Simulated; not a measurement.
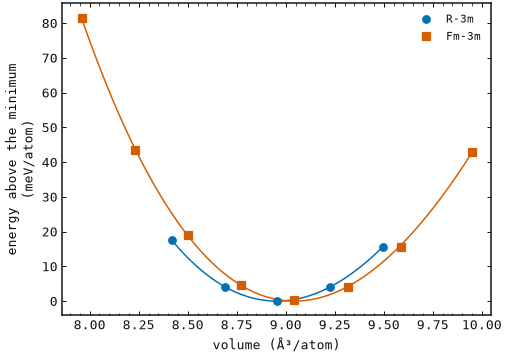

The figure shows the energy above the minimum against volume, with one curve for each structure, for CoO. Each energy curve has its own zero, so the curves don't rank the structures.

How it was computed, with an electronic-structure code: third-order Birch-Murnaghan fit to density functional energies at scaled volumes of the given relaxed cell, shape and atoms relaxed at each volume; energies count from the fitted minimum; plane waves with PAW datasets, Γ-centred k mesh. Level: PBEsol, collinear spin.

| setting | value |
| --- | --- |
| wave cutoff | 420 eV |
| k mesh | 18×18×18 |
| occupations | Gaussian |
| smearing width | 0.1 eV |

Tabulate the plotted points.

R-3m:
```json
{"volume (Å³/atom)": "8.420", "energy above the minimum (meV/atom)": "17.5"}
{"volume (Å³/atom)": "8.688", "energy above the minimum (meV/atom)": "4.2"}
{"volume (Å³/atom)": "8.957", "energy above the minimum (meV/atom)": "0.0"}
{"volume (Å³/atom)": "9.226", "energy above the minimum (meV/atom)": "4.1"}
{"volume (Å³/atom)": "9.494", "energy above the minimum (meV/atom)": "15.6"}
```

Fm-3m:
```json
{"volume (Å³/atom)": "7.959", "energy above the minimum (meV/atom)": "81.6"}
{"volume (Å³/atom)": "8.230", "energy above the minimum (meV/atom)": "43.6"}
{"volume (Å³/atom)": "8.501", "energy above the minimum (meV/atom)": "19.0"}
{"volume (Å³/atom)": "8.773", "energy above the minimum (meV/atom)": "4.6"}
{"volume (Å³/atom)": "9.044", "energy above the minimum (meV/atom)": "0.2"}
{"volume (Å³/atom)": "9.315", "energy above the minimum (meV/atom)": "4.2"}
{"volume (Å³/atom)": "9.586", "energy above the minimum (meV/atom)": "15.7"}
{"volume (Å³/atom)": "9.948", "energy above the minimum (meV/atom)": "42.8"}
```

Keep in mind: another magnetic order may lie lower.

Wall times with 2 atoms in the input, where recorded: PBEsol single point (7 runs), 6 to 7 s each on one thread; PBEsol cell relaxation (2 runs), 17 s to 2.5 min each on 1 to 2 threads; PBEsol fixed-volume relaxation (4 runs), 2 to 3.2 min each on one thread. They ran on various Arm Neoverse and Intel Xeon processors. Launch command of the longest: `dft run input.yaml --threads 1 --pin off --max-ram 2560MiB --backend cpu --events-out ev --progress --plain --runs-dir out`. The times give a sense of scale, and aren't a controlled comparison. The hosts were shared, and the program was a development build.
